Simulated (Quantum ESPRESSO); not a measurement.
## AgI: 7 runs along one coordinate

System: AgI (2 atoms in the cell).
Method: Kohn-Sham DFT of a periodic cell, PBE, SSSP 1.3 efficiency PBE, no spin polarisation (Quantum ESPRESSO 7.5).

The 7 runs differ only in the geometry, by an even scaling of the cell at fixed fractional positions. The structure derives from a Materials Project entry.

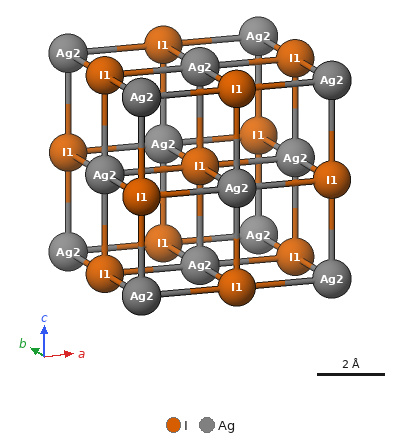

Figure 1. The structure of run 4 (ball-and-stick view of the cell 4 times as large as that of the calculation, set on its symmetry axes, seen slightly off an axis; atoms are numbered from 1 in the order of the input).

## The input of run 4
```
&CONTROL
  calculation = 'scf'
  prefix = 'pwscf'
  outdir = './tmp'
  pseudo_dir = './pseudo'
  tprnfor = .true.
  tstress = .true.
  disk_io = 'low'
/
&SYSTEM
  ibrav = 0
  nat = 2
  ntyp = 2
  ecutwfc = 60
  ecutrho = 440
  nbnd = 20
  occupations = 'smearing'
  smearing = 'fd'
  degauss = 0.00367493
/
&ELECTRONS
  conv_thr = 4d-10
  electron_maxstep = 120
  mixing_beta = 0.5
/
ATOMIC_SPECIES
I    126.9045 I.pbe-n-kjpaw_psl.0.2.UPF
Ag   107.8682 Ag_ONCV_PBE-1.0.oncvpsp.upf
CELL_PARAMETERS angstrom
   0.0000000000    3.0845000000    3.0845000000
   3.0845000000    0.0000000000    3.0845000000
   3.0845000000    3.0845000000    0.0000000000
ATOMIC_POSITIONS crystal
I      0.5000000000    0.5000000000    0.5000000000
Ag     0.0000000000    0.0000000000    0.0000000000
K_POINTS automatic
8 8 8 0 0 0
```

## File pp_density.in of run 4
```
&INPUTPP
  prefix = 'pwscf'
  outdir = './tmp'
  filplot = 'density.dat'
  plot_num = 0
/
&PLOT
  nfile = 1
  filepp(1) = 'density.dat'
  iflag = 3
  output_format = 6
  fileout = 'density.cube'
/
```

## File pp_potential.in of run 4
```
&INPUTPP
  prefix = 'pwscf'
  outdir = './tmp'
  filplot = 'potential.dat'
  plot_num = 11
/
&PLOT
  nfile = 1
  filepp(1) = 'potential.dat'
  iflag = 3
  output_format = 6
  fileout = 'potential.cube'
/
```

Command:
```bash
OMP_NUM_THREADS=1 pw.x -in pw.in > pw.out
OMP_NUM_THREADS=1 pp.x -in pp_density.in > pp_density.out
OMP_NUM_THREADS=1 pp.x -in pp_potential.in > pp_potential.out
```

Run 6 has the same physical settings and fractional positions; its lattice vectors (Å) are:
```
   0.000000    3.125090    3.125090
   3.125090    0.000000    3.125090
   3.125090    3.125090    0.000000
```

## Results, with one run withheld

| run | volume per atom (Å³) | free energy per atom, from the lowest run given (meV) | pressure (GPa) | gap on the mesh (eV) |
| --- | --- | --- | --- | --- |
| 1 | 27.586 | 11.29 | 2.34 | 0.57 |
| 2 | 28.173 | 4.43 | 1.40 | 0.62 |
| 3 | 28.759 | 0.80 | 0.58 | 0.68 |
| 4 | 29.346 | 0.00 | −0.15 | 0.74 |
| 5 | 29.933 | 1.69 | −0.78 | 0.79 |
| 6 | 30.520 | ? | ? | ? |
| 7 | 31.107 | 11.37 | −1.83 | 0.88 |

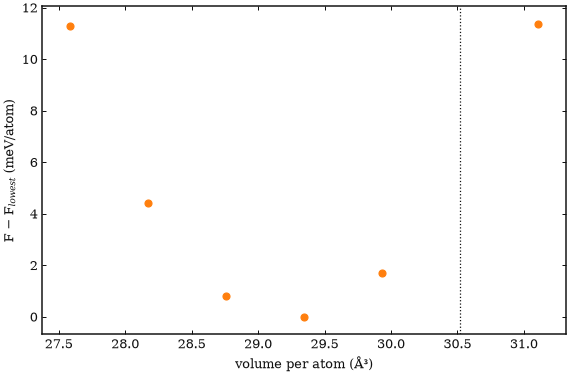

Figure 2. Free energy per atom of the runs given; the dotted line marks run 6.

Estimate the energy of run 6 from the others.

A cubic polynomial in V^(−2/3) (the Birch–Murnaghan form), fitted to the 6 runs given, misses them by under 0.01 meV per atom. With x = V^(−2/3) − 0.10567 Å⁻², it reads F = 0.0017251 + 365.67 x + 6.4512e+05 x² + 4.4161e+06 x³ (meV per atom). At run 6 it gives 5.57 meV per atom, and the run itself gives 5.57. The slope of the fit gives a pressure −dF/dV of −1.33 GPa there, and the run prints −1.34 GPa. The fit has its minimum at 29.230 Å³ per atom, where V d²F/dV² gives 34.7 GPa: the bulk modulus at this level, since symmetry fixes the shape and the positions. The gap on the mesh goes, without turning, from 0.57 eV in run 1 to 0.88 eV in run 7; run 6 has 0.84 eV. These are gaps of this functional on this mesh, which can miss the band edges; they aren't the measured gap.

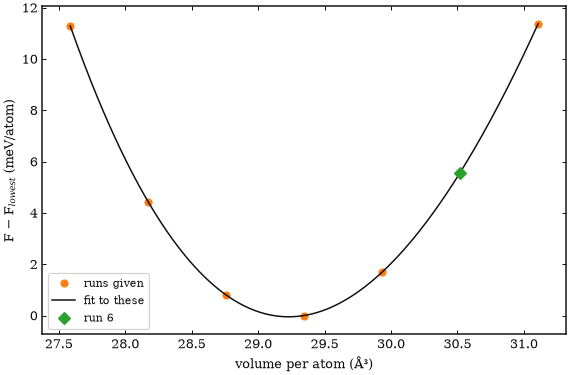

Figure 3. The fit and the withheld run.

## Some lines of the output (run 6)
```
[...]
     number of k points=    29  Fermi-Dirac smearing, width (Ry)=  0.0037
     total energy              =    -666.22728313 Ry
     total energy              =    -666.26503354 Ry
     total energy              =    -666.26792445 Ry
     total energy              =    -666.26805973 Ry
     total energy              =    -666.26806275 Ry
     total energy              =    -666.26806352 Ry
     total energy              =    -666.26806351 Ry
     total energy              =    -666.26806354 Ry
     the Fermi energy is     7.4003 ev
!    total energy              =    -666.26806354 Ry
     The total energy is F=E-TS. E is the sum of the following terms:
     Computing stress (Cartesian axis) and pressure
          total   stress  (Ry/bohr**3)                   (kbar)     P=      -13.38
```

Cost: 7 timed runs behind this (PBE single point; inputs of 2 atoms) needed 22 to 38 s of wall time each (median 33 s), on one thread of Intel Xeon Platinum 8488C (Sapphire Rapids). The hosts were shared, so the times are rough.
